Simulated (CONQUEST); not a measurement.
**MgTe: 7 runs along one coordinate**

System: MgTe (P6₃mc, 8 atoms in the cell).
Method: Kohn-Sham DFT of a periodic cell, LDA, PseudoDojo NC LDA, no spin polarisation (CONQUEST 1.3).

The 7 runs differ only in the geometry, by an even scaling of the cell at fixed fractional positions. The structure derives from an entry of the Crystallography Open Database.

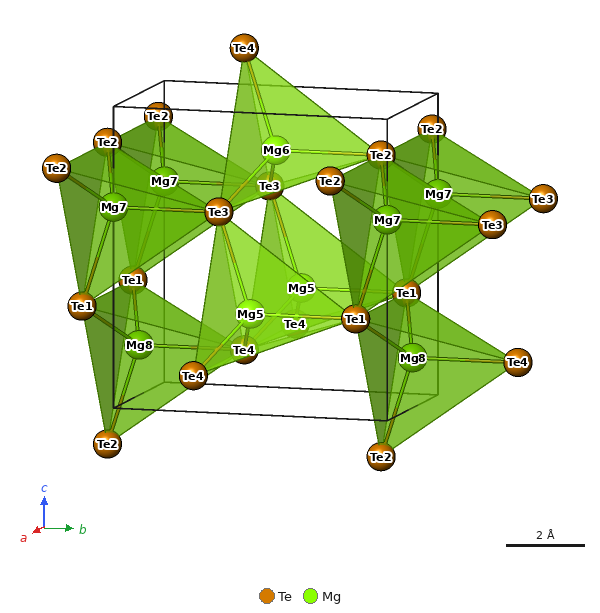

Figure 1. The structure of run 4 (polyhedral view of the cell of the calculation, seen slightly off an axis; polyhedra are completed across the faces of the cell; atoms are numbered from 1 in the order of the input).

## Input of run 4
```
IO.Title MgTe
IO.Coordinates coords.dat
IO.FractionalAtomicCoords T
IO.Iprint 2
IO.Iprint_init 1
General.NumberOfSpecies 2
General.PseudopotentialType hamann
AtomMove.TypeOfRun static
AtomMove.FullStress T
Grid.PointsAlongX 48
Grid.PointsAlongY 72
Grid.PointsAlongZ 80
DM.SolutionMethod diagon
Diag.MPMesh T
Diag.GammaCentred T
Diag.MPMeshX 6
Diag.MPMeshY 4
Diag.MPMeshZ 4
Diag.kT 0.00183747
minE.SCTolerance 1e-6
SC.MaxIters 100
IO.AtomChargeOutput T
%block ChemicalSpeciesLabel
1 127.600 Te
2 24.310 Mg
%endblock
```

Command:
```bash
OMP_NUM_THREADS=1 Conquest
```

Lattice vectors (Å) and fractional positions of run 4:
```
   4.520000    0.000000    0.000000
   0.000000    7.330000    0.000000
   0.000000    0.000000    7.828870
Te  0.000000  0.885000  0.333333
Te  0.500000  0.885000  0.833333
Te  0.000000  0.385000  0.666667
Te  0.500000  0.385000  0.166667
Mg  0.000000  0.500000  0.333333
Mg  0.500000  0.500000  0.833333
Mg  0.000000  0.000000  0.666667
Mg  0.500000  0.000000  0.166667
```

Run 3 has the same physical settings and fractional positions; its lattice vectors (Å) are:
```
   4.489664    0.000000    0.000000
   0.000000    7.280804    0.000000
   0.000000    0.000000    7.776325
```

## Results, with one run withheld

```csv
run,volume per atom (Å³),"free energy per atom, from the lowest run given (meV)",pressure (GPa),gap on the mesh (eV)
1,30.477,41.89,4.42,2.55
2,31.126,26.11,3.38,2.44
3,31.774,?,?,?
4,32.423,6.43,1.55,2.24
5,33.071,1.71,0.77,2.15
6,33.720,0.00,0.06,2.05
7,34.368,1.06,−0.58,1.97
```

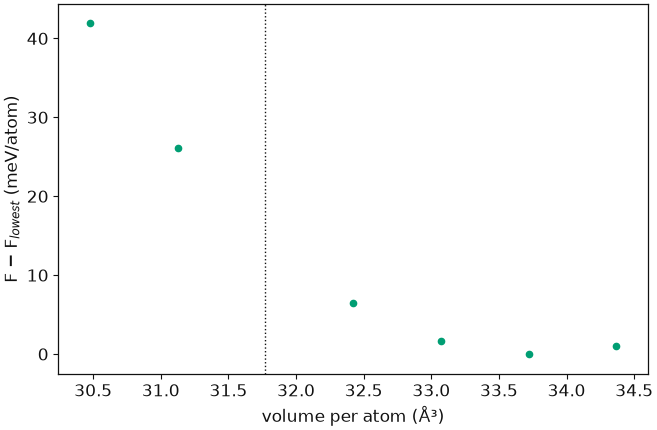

Figure 2. Free energy per atom of the runs given; the dotted line marks run 3.

What should run 3 give?

A cubic polynomial in V^(−2/3) (the Birch–Murnaghan form), fitted to the 6 runs given, misses them by at most 0.02 meV per atom. With x = V^(−2/3) − 0.09823 Å⁻², it reads F = 5.8568 + 4597.1 x + 9.0358e+05 x² + 4.4988e+05 x³ (meV per atom). At run 3 it gives 14.44 meV per atom, and the run itself gives 14.46. The slope of the fit gives a pressure −dF/dV of 2.42 GPa there, and the run prints 2.41 GPa. The fit has its minimum at 33.788 Å³ per atom, where V d²F/dV² gives 34.7 GPa. Cell shape and fractional positions are held, so this is the stiffness under even scaling; the relaxed bulk modulus wasn't computed. The gap on the mesh goes, without turning, from 2.55 eV in run 1 to 1.97 eV in run 7; run 3 has 2.34 eV. These are gaps of this functional on this mesh, which can miss the band edges; they aren't the measured gap.

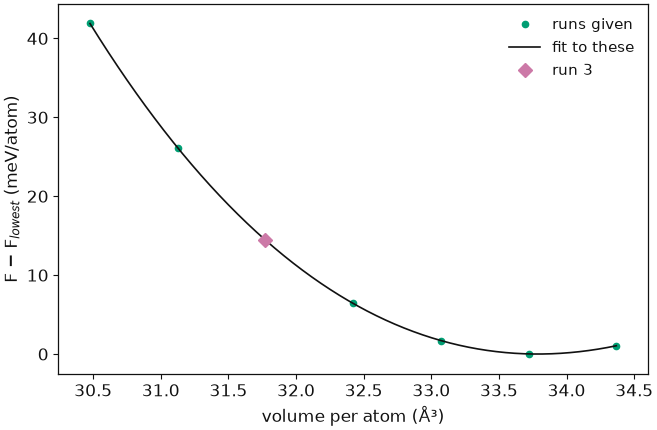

Figure 3. The fit and the withheld run.

## Some lines of the output (run 3)
```
[...]
      Using Fermi-Dirac smearing
          DFT Total Energy                 :      -655.749236953368722 Ha
          DFT Total Energy                 :      -655.767089457249313 Ha
          DFT Total Energy                 :      -655.767635149450484 Ha
          DFT Total Energy                 :      -655.767656239042481 Ha
          DFT Total Energy                 :      -655.767656765387073 Ha
      |* DFT total energy        =      -655.767656765387073 Ha
    force: Average pressure:      2.40978811 GPa
```

Notes: With a small basis of atomic orbitals these values can differ much from converged plane-wave results.

Timing: 7 timed runs behind this (LDA equation of state) took 2.7 to 3.1 min of wall time each (median 3.1 min), on one thread of AMD EPYC (Zen 3). The hosts were shared, so the times are rough.
